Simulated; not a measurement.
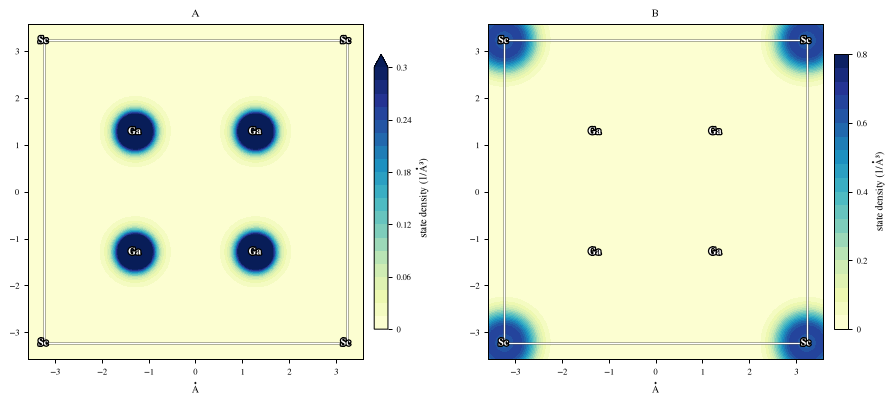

ScV2Ga4: densities of the states in two energy windows, on the (001) plane of the conventional cell.

Space group I4/mmm; the calculation finds a residual pressure of about −2 GPa at this fixed cell; computed without spin polarisation. The cell comes from a database of computed structures, not from a measurement.

Method: DFT PBEsol, scalar-relativistic, plane waves, PAW.

Core electrons are frozen (PAW), so the fields are smoothed inside the atomic spheres.

```
Sc V Ga
1.0
     6.45433    0.00000    0.00000
     0.00000    6.45433    0.00000
     0.00000    0.00000    5.14883
Sc V Ga
2 4 8
Direct
  0.00000 0.00000 0.00000
  0.50000 0.50000 0.50000
  0.00000 0.50000 0.25000
  0.50000 0.00000 0.75000
  0.50000 0.00000 0.25000
  0.00000 0.50000 0.75000
  0.30087 0.30087 0.00000
  0.80087 0.80087 0.50000
  0.69913 0.69913 0.00000
  0.19913 0.19913 0.50000
  0.69913 0.30087 0.00000
  0.19913 0.80087 0.50000
  0.30087 0.69913 0.00000
  0.80087 0.19913 0.50000
```

> The windows, about the Fermi level, are −27.98 to −27.85 eV and −14.8 to −14.2 eV. Which panel shows which?

Panel A: −14.8 to −14.2 eV, a separate group of bands (semicore or deep states), mainly Ga 3d (over 95 %).
Panel B: −27.98 to −27.85 eV, a separate group of bands (semicore or deep states), mainly Sc 3p (over 95 %).
The characters are Löwdin shares on a minimal set of atomic orbitals.

Run time: 28 s on 2 threads of Arm Neoverse N1, with other jobs on the host, peak memory 0.58 GiB.
